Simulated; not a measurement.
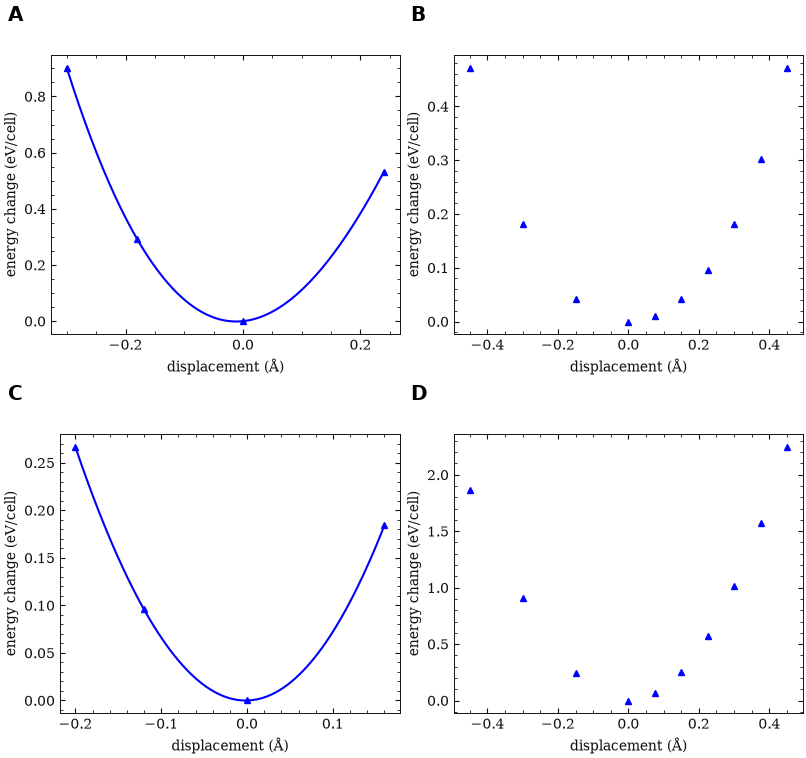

Each panel shows the energy change against displacement for one of these solids: Hf₂N₂O, P2_1/m (No. 11), 12.2 Å³/atom, direction [1.0, 0.0, 0.0], moved atom 6; SiNi₂, P6_3/mmc (No. 194), 10.6 Å³/atom, direction [-0.86603, -0.5, 0.0], moved atom 5; SrTiO₃, Pm-3m (No. 221), 11.8 Å³/atom, direction [0.0, -0.70711, -0.70711], moved atom 1; WS₂, P-6m2 (No. 187), 48.4 Å³/atom, direction [0.0, 1.0, 0.0], moved atom 1.

How it was computed, with an electronic-structure code: one atom of a crystal moved along a line, all else fixed, by plane-wave density functional theory with PAW datasets, free energies less that of the undisturbed cell, pressure positive in compression; scalar-relativistic. Level: PBEsol, no spin polarisation.

Question: Match the panels to the solids.

Answer: A is Hf₂N₂O (energy change from 0.0000 eV/cell to 0.9015 eV/cell); B is SrTiO₃ (energy change from 0.0000 eV/cell to 0.4715 eV/cell); C is SiNi₂ (energy change from 0.0000 eV/cell to 0.2666 eV/cell); D is WS₂ (energy change from 0.00 eV/cell to 2.25 eV/cell).

For SiNi₂, limits of the calculation: no spin polarisation, a magnetic state may lie lower.

For WS₂, limits of the calculation: gap closes along the scan on a mesh chosen for the insulator.

Cost: 25 of the runs behind this (PBEsol single point; inputs of 3 to 10 atoms) took 4.3 to 68 s of wall time each (median 17 s), on 1 to 2 threads of various Arm Neoverse and Intel Xeon processors. Launch command of the longest: `dft run input.yaml --threads 2 --pin off --max-ram 5120MiB --backend cpu --events-out ev --progress --plain --runs-dir out`. The hosts were shared with other jobs. The program was a development build.
